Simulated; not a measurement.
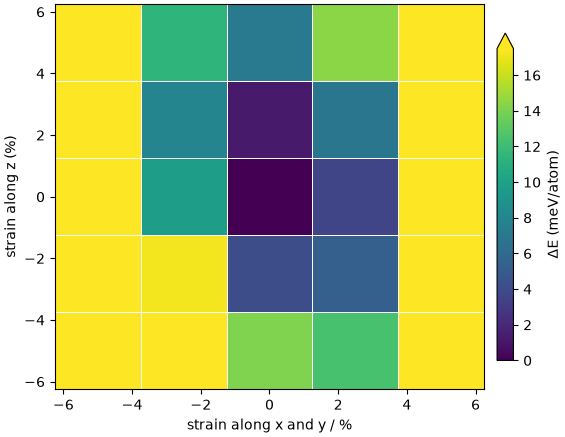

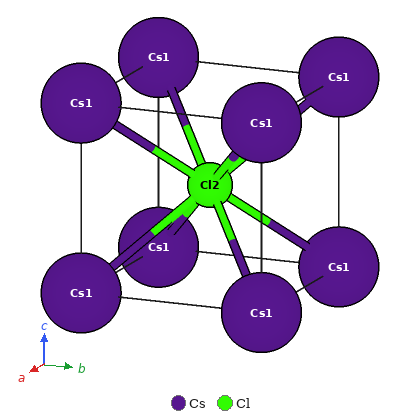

Energy landscape of CsCl (Pm-3m, No. 221; 2 atoms in the cell). 
- The cell is strained homogeneously, by one strain along x and y and another along z, with fractional coordinates fixed (x, y and z along the cube axes).
- Coordinates scanned: (1) strain along x and y; (2) strain along z.
- The scan uses a 5 × 5 grid.
- Points are written as (first, second).
- Energies are in meV/atom, from the lowest grid point.
- The reference cell is the one listed in the database, not relaxed at this level.
- These are results of an electronic-structure code, DFT r2SCAN, scalar-relativistic, plane waves, PAW, not measurements. Settings: cutoff 500 eV, k-mesh 6×6×6, gaussian smearing 0.05 eV, no spin polarisation.

The picture shows one coloured cell a grid point, one colour for all values above the top of the scale. The second picture is the structure at the lowest point

**Summarise what can be read from the map.**

The lowest grid point is at (0.0 %, 0.0 %). No other kind of well shows on this grid. The highest grid point, (−5.0 %, −5.0 %), lies 66.8 meV/atom above the lowest. Round the minimum the valley is somewhat tilted: raising strain along x and y shifts the best value of strain along z downwards (coupling k₁₂/√(k₁₁k₂₂) about 0.3). The gap on the k-mesh is 5.9 eV at the lowest point and runs from 5.4 to 5.9 eV over the map.

The values on the grid:

| strain along z ↓, strain along x and y → | −5.0 | −2.5 | 0.0 | 2.5 | 5.0 |
| --- | --- | --- | --- | --- | --- |
| 5.0 | 29.6 | 11.4 | 7.2 | 14.4 | 31.1 |
| 2.5 | 29.6 | 7.9 | 1.2 | 6.8 | 22.6 |
| 0.0 | 35.4 | 9.7 | 0.0 | 3.6 | 18.0 |
| −2.5 | 47.6 | 17.2 | 4.0 | 5.2 | 18.1 |
| −5.0 | 66.8 | 31.1 | 14.1 | 12.4 | 23.4 |
